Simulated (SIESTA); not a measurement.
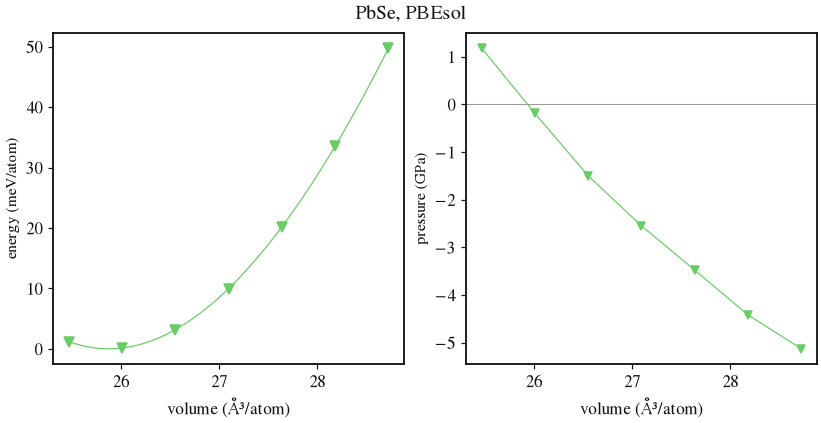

The plot gives the computed energy and pressure against volume for PbSe, space group Pm-3m (No. 221).

Cell as given: a = 3.784 Å, b = 3.784 Å, c = 3.784 Å, α = 90.00°, β = 90.00°, γ = 90.00°; 2 atoms.

Calculation (SIESTA 5.4.2): DFT in numerical atomic orbitals with pseudopotentials, no spin polarisation; energies at scaled volumes of the given cell, shape and fractions fixed, counted from the fit's minimum, third-order Birch-Murnaghan fit. Level: PBEsol.

- k mesh: 7×7×7
- occupations: Fermi–Dirac
- smearing width: 0.05 eV
- potentials: PseudoDojo 0.4 standard, converted to PSML, two zetas on semicore shells
- program settings: basis DZP, mesh cutoff 500 Ry

The numbers behind the figure:

| volume (Å³/atom) | energy (meV/atom) | pressure (GPa) |
| --- | --- | --- |
| 25.47 | 1.18 | 1.18 |
| 26.01 | 0.22 | −0.19 |
| 26.56 | 3.07 | −1.50 |
| 27.10 | 9.97 | −2.55 |
| 27.64 | 20.22 | −3.48 |
| 28.18 | 33.53 | −4.42 |
| 28.72 | 49.75 | −5.13 |

Note: mulliken charges mean little with such far-reaching orbitals; spin-orbit coupling left out, heavy elements.

The PBEsol equation of state behind this (2 atoms in its input) needed 6.9 min of wall time on one thread of Intel Xeon Platinum 8259CL (Skylake/Cascade Lake). The host was shared, so the time is rough.
